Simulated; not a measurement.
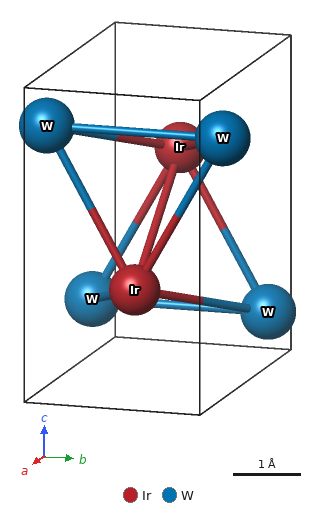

Starting structure of solid IrW (built on the database_51 type). The picture is a ball-and-stick view of the cell of the calculation, seen slightly off an axis.

Case: structure reported for this formula (Pmma, No. 51).

Theory: DFT PBE, scalar-relativistic, plane waves, PAW.

Input
```yaml
crystal:
  lattice:
    - [4.5038566615, 0.0, 0.0]
    - [0.0, 2.7698458585, 0.0]
    - [0.0, 0.0, 4.8508155776]
  atoms:
    - { symbol: Ir, position: [0.25, 0.5, 0.6743470382] }
    - { symbol: Ir, position: [0.75, 0.5, 0.3256529618] }
    - { symbol: W, position: [0.25, 0.0, 0.172389818] }
    - { symbol: W, position: [0.75, 0.0, 0.827610182] }
basis:
  ecutwfc: 420
kpoints:
  mp_grid: { grid: [10, 16, 10] }
hamiltonian:
  xc: pbe
scf:
  occupations: { method: gaussian, width: 0.1 }
output:
  forces: true
  stress: true
  eigenvalues: true
relax:
  adjacent_minimum: "off"
  f_tol: 0.01
  max_steps: 80
  cell: { stress_tol: 0.05 }
```

Launched with:
```bash
dft run input.yaml --threads 1 --pin off --max-ram 2560MiB --backend cpu --events-out ev --progress --plain --runs-dir out
```

### Where does the relaxation end?

Over 3 accepted moves (6 points after the start) the energy falls by 1.2 meV per atom. Largest force component: 0.18 eV/Å at the start, 0.0001 eV/Å at the end. Pressure: 0.24 GPa at the start and 0.00 GPa at the end. The line search rejected the trial steps at points 1, 3 of the run, counted from 0. At 1 point the geometry stayed and the basis and grid were re-selected for the new cell (energy shift of less than 0.05 meV per atom at most each time). The largest moves relative to the cell, 0.010 Å, are those of Ir1 and Ir2. Ir1 goes along +c. Largest moves by element: Ir 0.010 Å, W 0.001 Å. The volume changes by +0.1 %, with a 4.504 → 4.485 Å (−0.4 %), b 2.770 → 2.782 Å (+0.4 %), c 4.851 → 4.855 Å (+0.1 %). Near-neighbour distances that change, for instance: Ir1–W3 2.801 → 2.816 Å, Ir1–Ir1 2.770 → 2.782 Å, W3–W3 2.770 → 2.782 Å, W3–W4 2.805 → 2.797 Å. The space group stays Pmma (No. 51).

Time and hardware: the PBE cell relaxation behind this (4 atoms in its input) took 3.2 min (wall time) on one thread of Intel Xeon Platinum 8488C (Sapphire Rapids), with a peak memory of 0.8 GiB. The host was shared, and the program was a development build.
